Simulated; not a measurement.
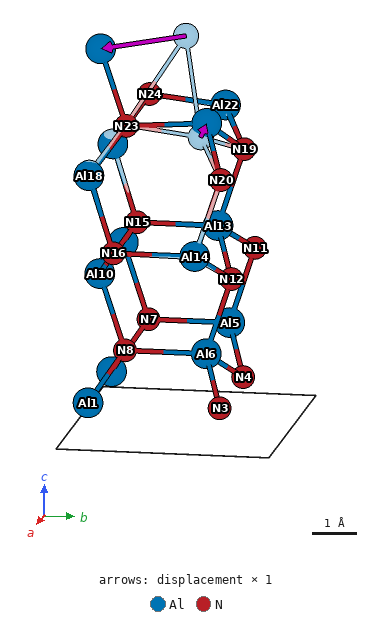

This is a constrained relaxation of a slab of composition Al₁₃N₁₂ (cut from the P6_3mc phase). The starting structure is drawn faded, the final one solid; purple arrows show the displacements, at their true length.

Style: ball-and-stick. Shown: the cell of the calculation, outlined in the plane, without the vacuum (origin shifted), slightly off an axis.

Case: Al put at a hollow Al-N-Al site. The slab is the (1 0 0) face of AlN with Al on it. 12 atoms are held fixed.

Level of theory: DFT PBE+D3(BJ), scalar-relativistic, plane waves, PAW. (plane-wave cutoff 420 eV; k-point mesh 5 × 6 × 1; occupations gaussian; smearing width 0.05 eV; collinear spin; dipole correction; atoms relaxed in a fixed cell; force threshold 0.03 eV/Å; at most 70 steps)

### Atoms of which element are displaced furthest, and by how much?

Aluminium: up to 2.10 Å, against 0.03 Å for nitrogen.

### What happened in the run?

The atom that moves furthest is an Al atom (2.10 Å within the plane). By element the largest moves are Al 2.10 Å, N 0.03 Å. The lattice vectors keep their values. Some distances before and after: Al–N 2.504 → 1.901 Å, Al–Al 2.431 → 2.986 Å, Al–N 1.770 → 1.886 Å, Al–N 1.838 → 1.907 Å. Among the angles between lasting bonds that change: Al–N–Al 101.3° → 112.1°, N–Al–N 116.4° → 106.1°, N–Al–N 115.5° → 107.5°. Over 14 accepted moves (15 points after the start) the energy falls by 1.483 eV per cell of the calculation. The largest force component goes from 1.8 to 0.023 eV/Å. 1 step only repeated the SCF at the same geometry. The program noted that the starting moments weren't kept. Cost: 16 min on 4 threads of Intel(R) Xeon(R) 6975P-C (Granite Rapids), on a shared host, peak memory 2.6 GiB.

Limits of the set-up: the periodic images lie only 5.0 Å apart, so the values are limited by the cell's size.
